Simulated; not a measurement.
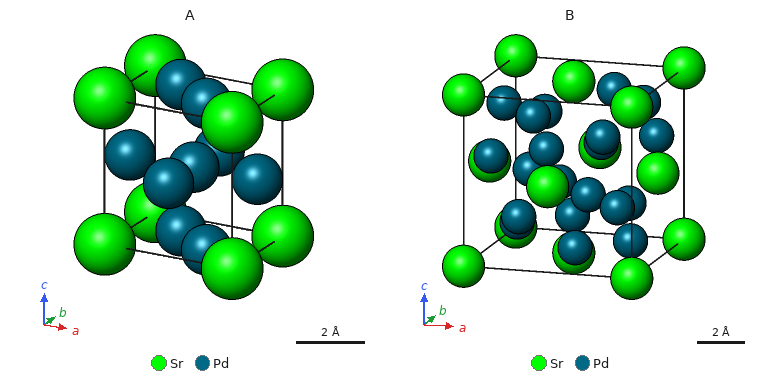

Two structures of SrPd5, each relaxed to rest (conventional cells in solid outline, small ones repeated, not to one scale). Method: DFT PBE, scalar-relativistic, plane waves, PAW, without spin polarisation.

What structure does each panel show?

Answer. A: CaCu₅ type, P6/mmm. B: 24 atoms a cell on a face-centred cubic lattice, F-43m.

Which is the more stable form at this level of theory?

Answer. A is lower, by 104 meV/atom at this level of theory (energies at zero smearing). Volumes: A 19.1, B 18.5 Å³/atom.

One or both may be structure types tried for this composition rather than known phases.

Cost: of two timed runs behind this (PBE cell relaxation), the shorter took 34 s of wall time and the longer 74 s, on one thread of Intel Xeon 6975P-C (Granite Rapids). Shared hosts; development build.
